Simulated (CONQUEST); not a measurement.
## A series of single points on MoP

System: MoP (P-6m2, 4 atoms in the cell).
Method: Kohn-Sham DFT of a periodic cell, PBE, PseudoDojo NC PBE, no spin polarisation (CONQUEST 1.3).

The 7 runs differ only in the geometry, by an even scaling of the cell at fixed fractional positions. The structure derives from an entry of the Crystallography Open Database.

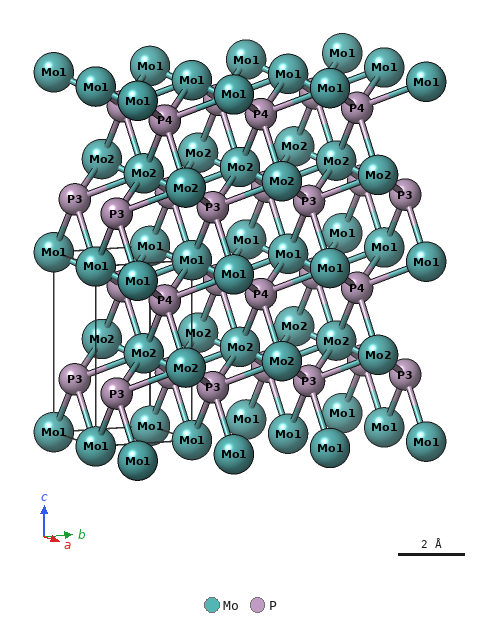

Figure 1. The structure of run 4 (ball-and-stick view of the cell of the calculation, repeated 2 × 3 × 2, seen slightly off an axis; atoms are numbered from 1 in the order of the input).

## Input of run 4
```
IO.Title MoP
IO.Coordinates coords.dat
IO.FractionalAtomicCoords T
IO.Iprint 2
IO.Iprint_init 1
General.NumberOfSpecies 2
General.PseudopotentialType hamann
AtomMove.TypeOfRun static
AtomMove.FullStress T
Grid.PointsAlongX 32
Grid.PointsAlongY 32
Grid.PointsAlongZ 60
DM.SolutionMethod diagon
Diag.MPMesh T
Diag.GammaCentred T
Diag.MPMeshX 8
Diag.MPMeshY 8
Diag.MPMeshZ 5
Diag.kT 0.00183747
minE.SCTolerance 1e-6
SC.MaxIters 100
IO.AtomChargeOutput T
%block ChemicalSpeciesLabel
1 95.940 Mo
2 30.970 P
%endblock
```

Command:
```bash
OMP_NUM_THREADS=1 Conquest
```

Lattice vectors (Å) and fractional positions of run 4:
```
   3.191000    0.000000    0.000000
   0.000000    3.223000    0.000000
   0.000000    0.000000    5.582400
Mo  0.000000  0.000000  0.000000
Mo  0.000000  0.500000  0.500000
P   0.500000  0.000000  0.333333
P   0.500000  0.500000  0.833333
```

Run 3 has the same physical settings and fractional positions; its lattice vectors (Å) are:
```
   3.169583    0.000000    0.000000
   0.000000    3.201368    0.000000
   0.000000    0.000000    5.544933
```

## Results, with one run withheld

| run | volume per atom (Å³) | free energy per atom, from the lowest run given (meV) | pressure (GPa) |
| --- | --- | --- | --- |
| 1 | 13.492 | 107.60 | 26.96 |
| 2 | 13.779 | 65.17 | 20.42 |
| 3 | 14.066 | ? | ? |
| 4 | 14.353 | 13.82 | 8.75 |
| 5 | 14.640 | 2.79 | 3.78 |
| 6 | 14.927 | 0.00 | −0.56 |
| 7 | 15.214 | 4.71 | −4.70 |

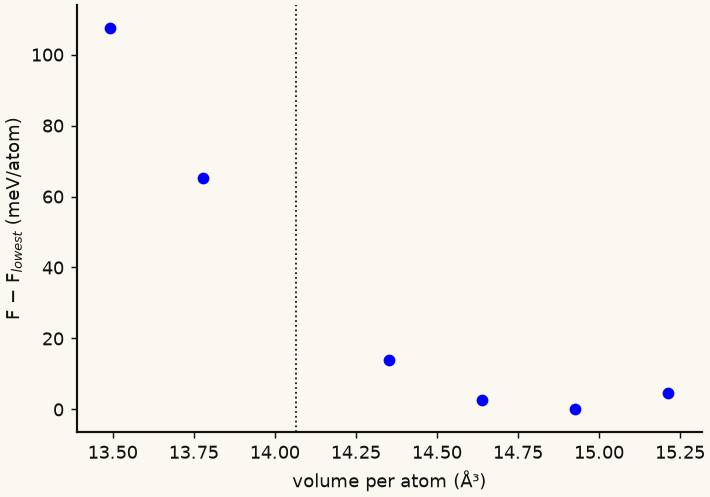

Figure 2. Free energy per atom of the runs given; the dotted line marks run 3.

Fit the runs given and predict run 3.

A cubic polynomial in V^(−2/3) (the Birch–Murnaghan form), fitted to the 6 runs given, misses them by at most 0.05 meV per atom. With x = V^(−2/3) − 0.16911 Å⁻², it reads F = 12.464 + 6552.5 x + 8.6167e+05 x² + 1.7085e+06 x³ (meV per atom). At run 3 it gives 34.30 meV per atom, and the run itself gives 34.26. The slope of the fit gives a pressure −dF/dV of 14.20 GPa there, and the run prints 14.24 GPa. The fit has its minimum at 14.884 Å³ per atom, where V d²F/dV² gives 220 GPa. Cell shape and fractional positions are held, so this is the stiffness under even scaling; the relaxed bulk modulus wasn't computed.

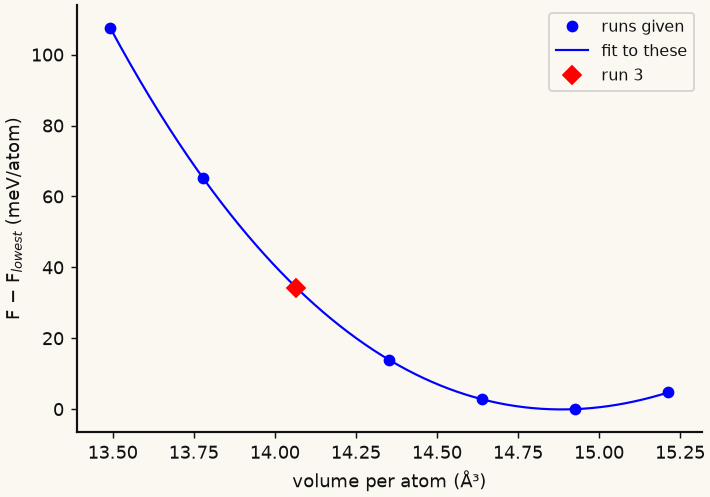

Figure 3. The fit and the withheld run.

## Some lines of the output (run 3)
```
[...]
          DFT Total Energy                 :      -154.359758223106013 Ha
          Free Energy (E-TS)               :      -154.435325011994337 Ha
          DFT Total Energy                 :      -154.433057364264187 Ha
          Free Energy (E-TS)               :      -154.434470089378209 Ha
          DFT Total Energy                 :      -154.433814476500970 Ha
          Free Energy (E-TS)               :      -154.434410987324355 Ha
          DFT Total Energy                 :      -154.433914682962097 Ha
          Free Energy (E-TS)               :      -154.434400884245633 Ha
          DFT Total Energy                 :      -154.433935707282473 Ha
          Free Energy (E-TS)               :      -154.434400850128270 Ha
          DFT Total Energy                 :      -154.433935989389624 Ha
      | Free Energy as E-TS      =      -154.434400850128270 Ha
      |* DFT total energy        =      -154.433935989389624 Ha
    force: Average pressure:     14.23701974 GPa
```

Notes: Points of doubt noted for this run: small atomic basis. With a small basis of atomic orbitals these values can differ much from converged plane-wave results.

Time and hardware: 7 timed runs behind this (PBE equation of state) took 81 to 93 s of wall time each (median 89 s), on one thread of Intel Xeon Platinum 8259CL (Skylake/Cascade Lake). The hosts were shared with other jobs.
